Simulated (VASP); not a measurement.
Input file:

```
SYSTEM = HfSeS
PREC = Accurate
ENCUT = 520
EDIFF = 1E-6
ISMEAR = 0
SIGMA = 0.02
LREAL = .False.
LASPH = .True.
NELM = 100
ALGO = Fast
ISIF = 2
LWAVE = .False.
LCHARG = .True.
GGA = PE
LELF = .True.
LVHAR = .True.
NBANDS = 18
```

Command:

```sh
cat potpaw_PBE.64/Hf_pv/POTCAR potpaw_PBE.64/Se/POTCAR potpaw_PBE.64/S/POTCAR > POTCAR
mpirun -np 1 vasp_std > vasp.out
```

Below, planes, directions and counts refer to the conventional cell (a = 3.71 Å, b = 3.71 Å, c = 6.88 Å, α = 90.00°, β = 90.00°, γ = 120.00°).

Space group P3m1; a cell that goes back to a database of computed crystals (as listed there, or changed since), not necessarily the ambient phase.

These are results of Kohn-Sham DFT of a periodic cell, PBE, VASP PAW PBE potentials, recommended in VASP, not measurements.

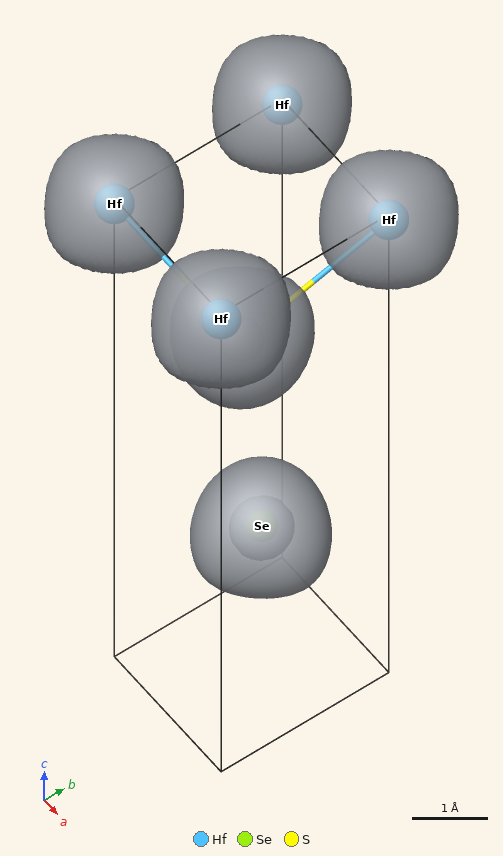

HfSeS. Isosurface of the valence pseudo-density at 0.6 e/Å³ (grey), seen at an oblique angle. Sticks mark near contacts.

In a PAW calculation such maps are meaningful between the atoms, not at the nuclei.

Q: How is the density connected at this value?

A: At this value the density breaks into separate islands; it holds about 50 % of the electrons treated as valence. It bridges none of the near contacts. It is pinched off along the sampled Hf–S (2.55 Å) and Hf–Se (2.69 Å) contacts. On the grid the lowest density along these lines, outside the cores, is 0.43 e/Å³ (Hf–S, 2.55 Å) and 0.38 e/Å³ (Hf–Se, 2.69 Å).

Q: Does the calculation make it a metal, or give it a gap?

A: It is gapped, with a Kohn–Sham gap of 0.80 eV at the computed k-points, an upper bound to the gap of this method.

Run time: the PBE single point behind this (3 atoms in its input) took 45 s of wall time on one MPI rank of Intel Xeon 6975P-C (Granite Rapids). The host was shared with other jobs.
